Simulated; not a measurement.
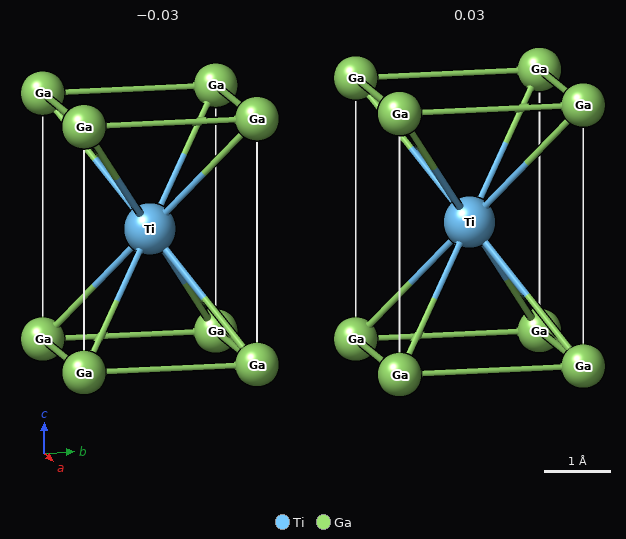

Crystalline TiGa (set up in P4/mmm), under equal strain along all axes (cell held, atoms fixed by symmetry), with energies (extrapolated to zero smearing) counted from the relaxed crystal, which is the row at zero. The picture shows the first and the last member. Style: ball-and-stick. Shown: the cell of the calculation, slightly off an axis.

Computed with an electronic-structure code: DFT PBE, scalar-relativistic, plane waves, PAW. (plane-wave cutoff 420 eV; k-point mesh 14 × 14 × 10; occupations gaussian; smearing width 0.1 eV; no spin polarisation)

```tsv
strain	energy (meV/atom)	a (Å)	c (Å)
−0.03	51.68	2.733	3.850
−0.02	22.25	2.761	3.889
−0.01	?	?	?
0.0	0.00	2.817	3.969
0.01	4.89	2.845	4.008
0.02	19.05	2.874	4.048
0.03	41.67	2.902	4.088
```

### One row is withheld. What does the calculation give there?

A parabola through three neighbouring rows (−0.03, −0.02, 0.0) gives, with Lagrange weights, (−0.3333)(51.68) + (1.0000)(22.25) + (0.3333)(0.00) = 5.03 meV/atom. The calculation gives 5.43 meV/atom (a = 2.789 Å, c = 3.929 Å). The estimate is 0.40 meV/atom too low. From the first member to the last: Ga–Ga 2.733 → 2.902 Å, Ti–Ti 2.733 → 2.902 Å, Ga–Ti 2.727 → 2.896 Å.

The whole series:

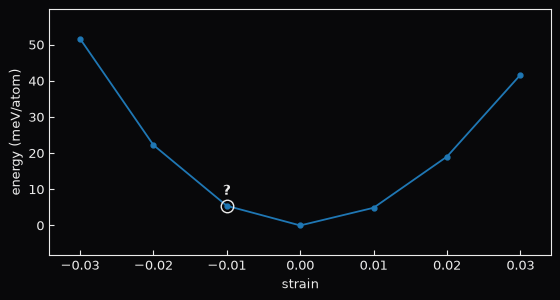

Time and hardware: 7 of the runs behind this (PBE single point; inputs of 2 atoms) took 5.1 to 6.9 s of wall time each (median 6.4 s), on one thread (processor not recorded). Launch command: `dft run input.yaml --threads 1 --pin off --max-ram 1331MiB --backend cpu --events-out ev --progress --plain --runs-dir out`. The program was a development build.
